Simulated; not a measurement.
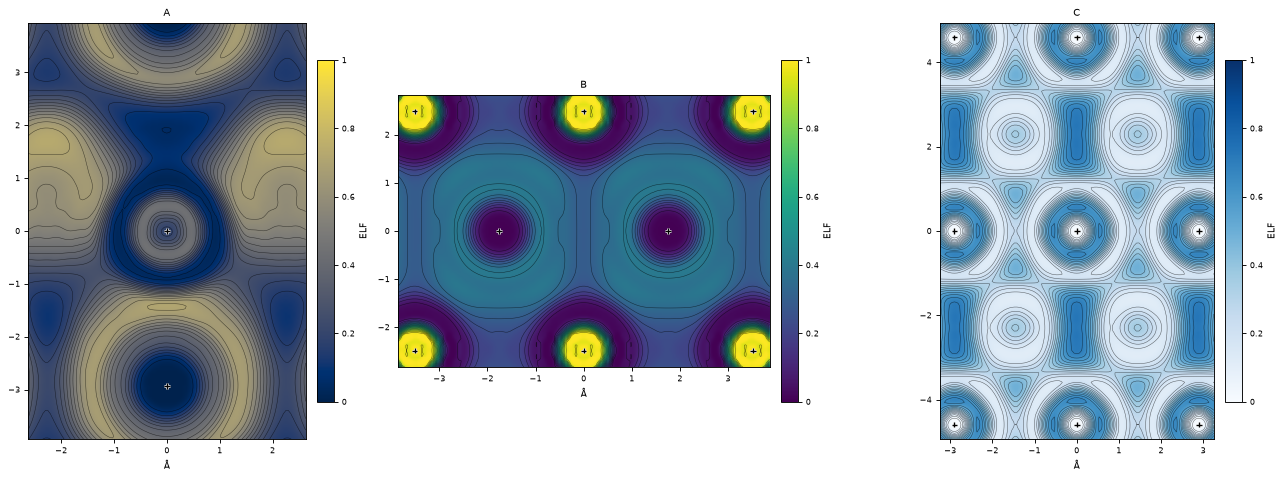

The ELF of 3 systems, each on a plane through atoms (crosses mark nuclei in the plane).

All numbers below come from an electronic-structure code, DFT PBEsol, scalar-relativistic, plane waves, PAW.

System 1: Mg3Sb2, the (100) plane of the conventional cell. Space group P-3m1.

```
Mg Sb
1.0
     4.55176    0.00000    0.00000
    -2.27588    3.94194    0.00000
     0.00000    0.00000    7.18428
Mg Sb
3 2
Direct
  0.33333 0.66667 0.63250
  0.66667 0.33333 0.36750
  0.00000 0.00000 0.00000
  0.33333 0.66667 0.22421
  0.66667 0.33333 0.77579
```

System 2: Ti, the (100) plane of the conventional cell. Space group P6₃/mmc; computed without spin polarisation.

```
CELL_PARAMETERS angstrom
2.90048 0.00000 0.00000
-1.45024 2.51189 0.00000
0.00000 0.00000 4.59092
ATOMIC_POSITIONS crystal
Ti 0.33333 0.66667 0.25000
Ti 0.66667 0.33333 0.75000
```

System 3: LiPb, the (101) plane of the conventional cell. Space group Pm-3m; computed without spin polarisation.

Question: Which map belongs to which system?

Answer: Panel A is system 1, Mg3Sb2: the plane holds Mg and Sb. Mg–Sb (2.93 Å): the ELF peaks at about 0.70 in the valence shell of Sb, 1.5 Å from its nucleus, and is about 0.70 at the midpoint. Panel B is system 3, LiPb: the plane holds Li and Pb. Li–Pb (3.04 Å): the ELF is about 0.40 at the midpoint. Panel C is system 2, Ti: the plane holds Ti. Ti–Ti (2.90 Å): the ELF is about 0.25 at the midpoint (no shared electron pair shows on this line).

Timing: 3 timed runs behind this (PBEsol cell relaxation; inputs of 2 to 5 atoms) took 13 to 48 s of wall time each, on 1 to 2 threads of Arm Neoverse V1 or Intel Xeon Platinum 8259CL (Skylake/Cascade Lake). Launch command of the longest: `dft run input.yaml --threads 2 --pin off --max-ram 5120MiB --backend cpu --events-out ev --progress --plain --runs-dir out`. The hosts were shared, so the times are rough. The program was a development build.
